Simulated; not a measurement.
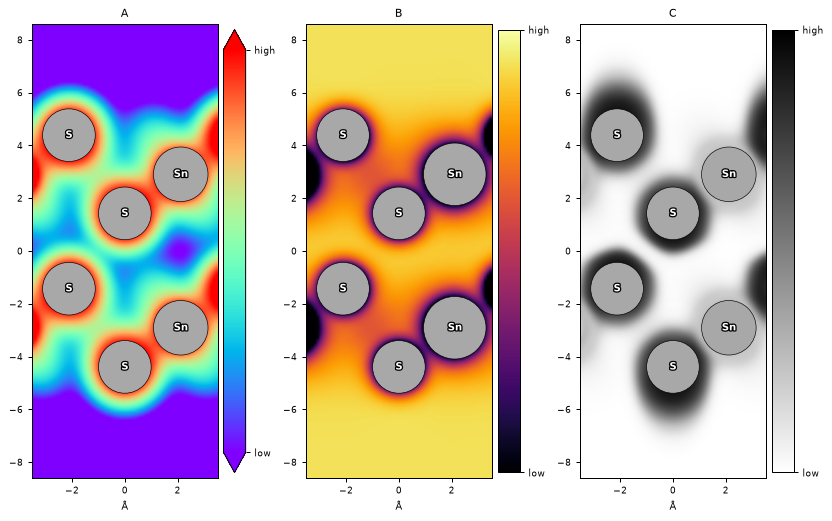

SnS2 (slab): 3 fields on the (110) plane of the calculation cell, a cut from vacuum to vacuum, with unlabelled colour scales. Grey discs cover the atomic cores.

The calculation used DFT PBE+D3(BJ), spin-orbit coupling, plane waves, PAW.

Which field does each panel show? The fields are: electron localisation function, electrostatic potential energy of an electron and valence pseudo-density.

Answer. Panel A: valence pseudo-density. Panel B: electrostatic potential energy of an electron (low next to the atoms, rising into the space between them). Panel C: electron localisation function. From the grid: Sn–S (2.58 Å): ρ at the midpoint is about 0.44 e/Å³; the ELF peaks at about 0.85 in the valence shell of S, 0.8 Å from its nucleus, and is about 0.55 at the midpoint.

Run time: the run behind this (6 atoms in its input) took 2.5 min (wall time) on 2 threads of Intel Xeon Platinum 8259CL (Skylake/Cascade Lake), with a peak memory of 2 GiB. The host was shared, so the time is rough. The program was a development build.
